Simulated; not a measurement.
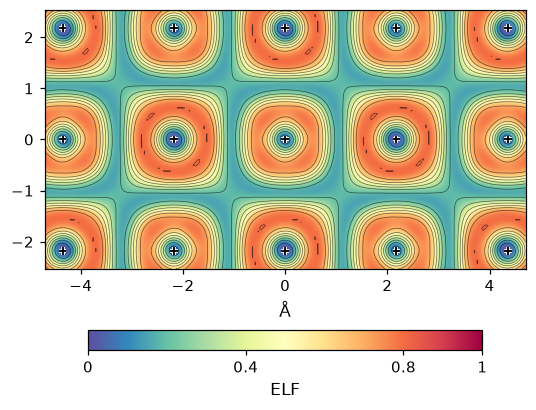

The ELF on a plane through atoms (crosses mark nuclei in the plane).

Theory: DFT LDA, scalar-relativistic, plane waves, PAW.

Candidates:
A. InSe, a = 4.00 Å, b = 4.00 Å, c = 51.20 Å, α = 90.00°, β = 90.00°, γ = 120.00°. 
B. NbN, a = 4.36 Å, b = 4.36 Å, c = 4.36 Å, α = 90.00°, β = 90.00°, γ = 90.00°. Space group Fm-3m.
C. GaN, a = 3.15 Å, b = 3.15 Å, c = 5.14 Å, α = 90.00°, β = 90.00°, γ = 120.00°. Space group P6₃mc; a generated structure, not necessarily the stable one.

Which system is this?

Answer. Candidate B: NbN on the (100) plane of the conventional cell, which holds Nb and N. Nb–N (2.18 Å): the ELF peaks at about 0.80 in the valence shell of N, 0.6 Å from its nucleus, and drops to about 0.15 between the two atoms; no localised pair shows between them.

Time and hardware: 3 timed runs behind this (inputs of 2 to 8 atoms) took 2.6 to 97 s of wall time each, on 4 to 16 threads of AMD EPYC 7R43 (Zen 3) or Intel Xeon Platinum 8375C (Ice Lake). The hosts were shared with other jobs. The program was a development build.
